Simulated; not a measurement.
BiTe: geometry relaxation (part 2 of 2)

The same run, continued: BiTe (Fm-3m, 2 atoms in the cell); DFT PBEsol, scalar-relativistic, plane waves, PAW, no spin polarisation; cutoff 420 eV, 12×12×12 k-mesh, Gaussian smearing of 0.1 eV. The structure derives from an entry of the Crystallography Open Database.

Geometry of the input (Å; fractional positions):
```
0.0000  3.2350  3.2350
3.2350  0.0000  3.2350
3.2350  3.2350  0.0000
Bi 0.0000  0.0000  0.0000
Te 0.5000  0.5000  0.5000
```

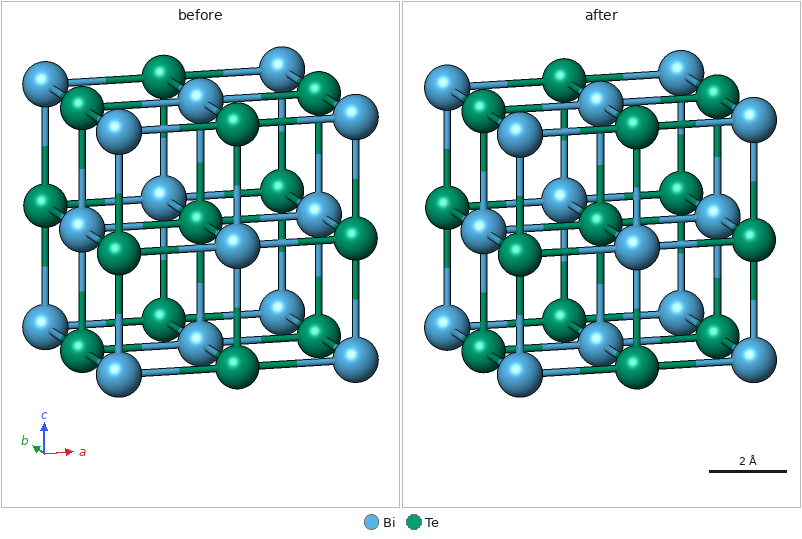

Figure 1. Before (left) and after (right) the relaxation, at one scale (ball-and-stick view of the cell 4 times as large as that of the calculation, set on its symmetry axes, seen slightly off an axis). The energy falls by 6.9 meV per atom in 3 geometry steps. All forces vanish by symmetry, so only the cell relaxes. Pressure: −1.76 GPa at the start and 0.00 GPa at the end. The atoms keep their places relative to the cell (all moves are under 0.005 Å). The drawn cell changes as follows: a = b = c 6.470 → 6.394 Å (−1.2 %); the volume changes by −3.5 %. Distances before and after: Bi1–Te2 3.235 → 3.197 Å. The space group stays Fm-3m (No. 225). A last SCF at the same geometry on a re-selected plane-wave basis shifts the energy by +0.2 meV per atom. (Atoms are counted from 1 in the order of the input.)

```
basis re-selected at this cell: Δ(F+E_penalty+E_count) = +4.157e-4 eV, ΔP = +0.001 GPa vs the last step (what re-selecting the basis moved, of the pressure what is left beyond the Pulay correction that the steps carried, after the strain that the cell walked since its last selection, with what the two solves' SCF thresholds leave and, on support functions, any second-order correction that the steps lacked; it is no measure of the basis error at this ecutwfc). This SCF's stress stands 9.60e-4 GPa from its target on what of the cell is left free (relax.cell.stress_tol is 5.00e-2 GPa) and its largest allowed force component is 5.59e-30 eV/Å (relax.f_tol is 5.00e-3 eV/Å): within both
SCF converged after 5 iterations
Free energy (F): -19143.676705 eV
Harris-Foulkes:  -19143.676705 eV  (|F-HF|=1.09e-11)
Internal energy: -19143.670980 eV  (E = F + TS)
E sigma→0 (E₀):  -19143.673842 eV
Entropy (-TS):   -0.005725 eV (-2.862 meV/atom)
Fermi energy:    10.188139 eV
--- Per-component energies (eV) ---
  E_band       = -352.590148
  E_kinetic    = 483.219861
  E_local      = -2709.101175  (includes V_loc(G=0)·N_el)
  E_nonlocal   = 254.332352
  E_hartree    = 1267.343744
  E_xc         = -274.034105
  E_vxc        = -248.746683  (∫ρ·V_xc dr)
  E_paw        = -15093.799497  (= ΣΔE_a)
  E_vpaw       = -666.981283  (= ΣTr[D̂ρ^β])
  E_aug_tail   = -0.000637  (compensation charges beyond the density's cutoff)
  E_ewald      = -3072.096090
  E_core_change = 0.464567  (= ΣΔE_core)
  E_smearing   = -0.005725  (= −TS)
  E_closure    = -0.000000  (closes the sum)
  Σ components = -19143.676705   (vs F -19143.676705, Δ=0.00e0)
--- Forces (eV/Å), atoms counted from 1 ---
  atom   1  Bi    -0.00000000    -0.00000000    -0.00000000
  atom   2  Te     0.00000000    -0.00000000     0.00000000
  max |Σ_I F_I| component: 1.09e-29 eV/Å
--- Stress (GPa, compression-positive) ---
       -0.000960      -0.000000      -0.000000
       -0.000000      -0.000960      -0.000000
       -0.000000      -0.000000      -0.000960
  P = ⅓ Tr σ = -0.0010 GPa (-0.010 kbar)
--- Band table (eV; the first three rows and the last of 72) ---
  k-point 0: bands = ["-27.0659", "-27.0659", "-27.0632", "-27.0632", "-27.0632", "-12.8816", "-12.8816", "-12.8745", "-12.8745", "-12.8745", "-3.5770", "2.2002", "7.5777", "7.5777", "7.5777", "12.4304", "12.4304", "12.4304", "14.8093", "14.8093"]
  k-point 1: bands = ["-27.0659", "-27.0659", "-27.0632", "-27.0632", "-27.0632", "-12.8820", "-12.8820", "-12.8744", "-12.8741", "-12.8741", "-3.5119", "2.0238", "7.5980", "7.5980", "7.6546", "12.0997", "12.1602", "12.1602", "14.6807", "14.9400"]
  k-point 2: bands = ["-27.0659", "-27.0659", "-27.0632", "-27.0631", "-27.0631", "-12.8830", "-12.8830", "-12.8740", "-12.8728", "-12.8728", "-3.3178", "1.5487", "7.6619", "7.6619", "7.8407", "11.4062", "11.5465", "11.5465", "14.6389", "15.3180"]
  k-point 71: bands = ["-27.0661", "-27.0655", "-27.0629", "-27.0629", "-27.0622", "-12.8942", "-12.8821", "-12.8707", "-12.8707", "-12.8622", "-1.1400", "-0.7405", "5.0110", "5.0110", "8.6125", "9.9374", "14.2414", "14.2414", "15.3700", "15.3700"]
--- Relaxed structure (4 steps of the walk, 4 accepted, 1 SCFs on fresh bases) ---
  F+E_penalty+E_count = -19143.67670464 eV   max|allowed force component| = 5.588e-30 eV/Å   (the final SCF, on the basis selected at the relaxed cell)
  cell:  # Å, volume = 65.3613 Å³
    - [-3.0555917053851644e-34, 3.1971538282775223, 3.1971538282775223]
    - [3.1971538282775223, 1.4394425992930042e-33, 3.1971538282775223]
    - [3.1971538282775223, 3.1971538282775223, 2.6767018316223765e-34]
  atoms:
    - { symbol: Bi, position: [4.341032203394845e-36, -4.681013294137719e-47, -1.736412881343331e-35] }
    - { symbol: Te, position: [0.5, 0.5, 0.5] }
```

**Trajectory as extended XYZ (Å, eV, eV/Å), 5 frames, from step=1 to step=5**
```
2
Lattice="0.0000 3.2350 3.2350 3.2350 0.0000 3.2350 3.2350 3.2350 0.0000" Properties=species:S:1:pos:R:3:forces:R:3 step=1 energy=-19143.66338 pressure_GPa=-1.76
Bi    0.0000    0.0000    0.0000    0.0000   0.0000   0.0000
Te    3.2350    3.2350    3.2350    0.0000   0.0000   0.0000
2
Lattice="0.0000 3.1783 3.1783 3.1783 0.0000 3.1783 3.1783 3.1783 0.0000" Properties=species:S:1:pos:R:3:forces:R:3 step=2 energy=-19143.67381 pressure_GPa=1.00
Bi    0.0000    0.0000    0.0000    0.0000   0.0000   0.0000
Te    3.1783    3.1783    3.1783    0.0000   0.0000   0.0000
2
Lattice="0.0000 3.1984 3.1984 3.1984 0.0000 3.1984 3.1984 3.1984 0.0000" Properties=species:S:1:pos:R:3:forces:R:3 step=3 energy=-19143.67709 pressure_GPa=-0.06
Bi    0.0000    0.0000    0.0000    0.0000   0.0000   0.0000
Te    3.1984    3.1984    3.1984    0.0000   0.0000   0.0000
2
Lattice="0.0000 3.1972 3.1972 3.1972 0.0000 3.1972 3.1972 3.1972 0.0000" Properties=species:S:1:pos:R:3:forces:R:3 step=4 energy=-19143.67712 pressure_GPa=-0.00
Bi    0.0000    0.0000    0.0000    0.0000   0.0000   0.0000
Te    3.1972    3.1972    3.1972    0.0000   0.0000   0.0000
2
Lattice="0.0000 3.1972 3.1972 3.1972 0.0000 3.1972 3.1972 3.1972 0.0000" Properties=species:S:1:pos:R:3:forces:R:3 step=5 energy=-19143.67671 pressure_GPa=-0.00
Bi    0.0000    0.0000    0.0000    0.0000   0.0000   0.0000
Te    3.1972    3.1972    3.1972    0.0000   0.0000   0.0000
```

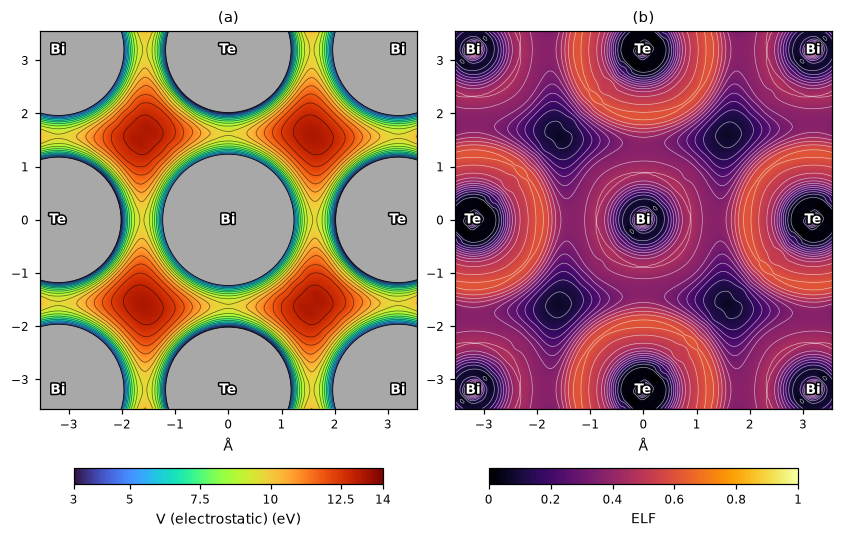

Figure 2. (a) electrostatic potential energy of an electron; (b) ELF on the (100) plane of the conventional cell. Grey discs, where drawn, cover atomic cores. The section cuts through Bi and Te sites. Bi–Te (3.20 Å): the ELF peaks at about 0.60 in the valence shell of Te, 1.2 Å from its nucleus, and drops to about 0.35 between the two atoms. The strong features right at Bi lie inside the PAW spheres (semicore, d or f shells) and say nothing about bonding. Outside the cores the potential energy rises away from the atoms and is highest about 2.3 Å from the nearest atoms; outside the discs it spans about 10 eV, and its zero is arbitrary. The plotted fields are those of the smooth pseudo-waves, so they aren't physical inside the PAW spheres.

**Key numbers**

| quantity | value |
| --- | --- |
| outcome | converged |
| space group (tolerance 0.01 Å) | Fm-3m (225) |
| electrons treated | 31 |
| free energy | −19143.6767 eV |
| Fermi energy | 10.188 eV |
| gap on the k-point mesh | none (metallic) |
| pressure | 0.00 GPa |
| final volume | 65.36 Å³ |
| largest force (length of the vector) at the end | under 0.001 eV/Å |
| final cell | a = 4.521 Å, b = 4.521 Å, c = 4.521 Å, α = 60.00°, β = 60.00°, γ = 60.00° |
| hardware | 1 thread of Intel Xeon @ 2.70GHz, 189 GiB of memory available, shared host |
| wall time | 27 s |
| peak memory | 0.44 GiB |

Spin–orbit coupling is left out, which matters for Bi.
